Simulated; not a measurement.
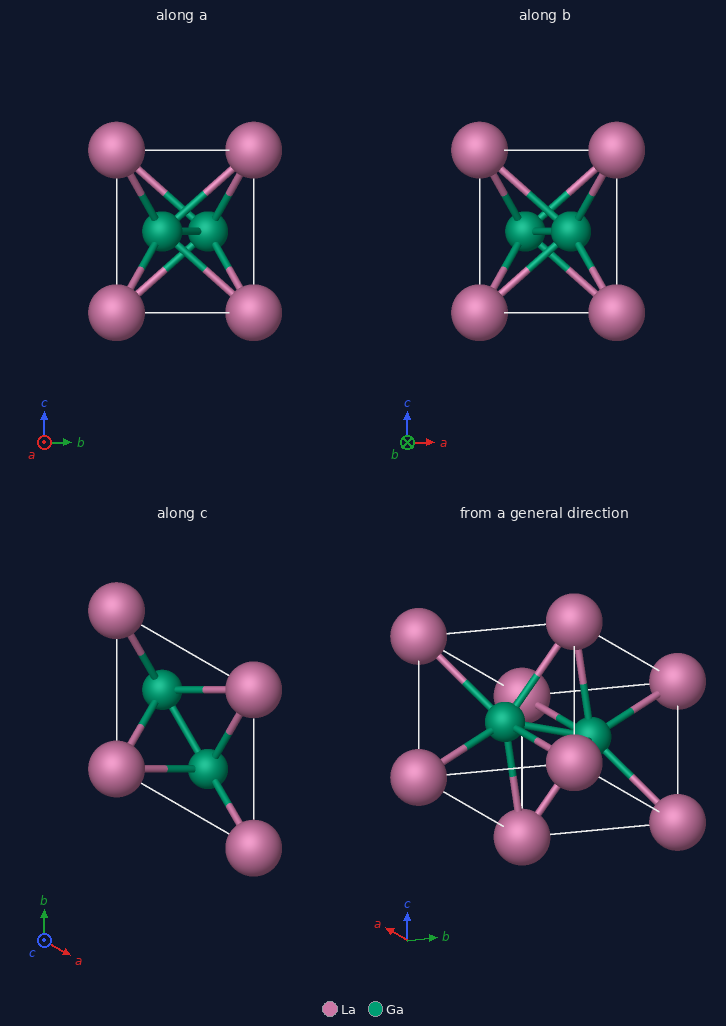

An orthographic ball-and-stick view of the structure, along the a axis, along the b axis, along the c axis and from a general direction. Lines trace the edges of the conventional unit cell.

Cell dimensions are a = 4.22 Å, b = 4.22 Å, c = 4.33 Å, α = 90.00°, β = 90.00°, γ = 120.00°.

Bonds are drawn for Ga–Ga up to 2.73 Å, Ga–La up to 3.65 Å (cut-off distances).

Work out the formula from the picture.

Answer. LaGa2. The cell holds 1 La, 2 Ga, counting shared atoms by their share.

What is the Hermann-Mauguin symbol of the space group?

Answer. P6/mmm (No. 191), with La on 1a and Ga on 2d.

What structure family is shown?

Answer. AlB₂ type.

In how many dimensions do the bonds extend?

Answer. The bonds build a three-dimensional framework.

The structure was taken from a measured structure from the Crystallography Open Database. The cell was then strained or its atoms displaced on purpose. The program was used for an electronic-structure calculation on it.

Cost: the run behind this (3 atoms in its input) took 19 s of wall time on one thread of Intel Xeon at 2.5 GHz (Skylake/Cascade Lake), with a peak memory of 0.5 GiB. The host was shared with other jobs. The program was a development build.
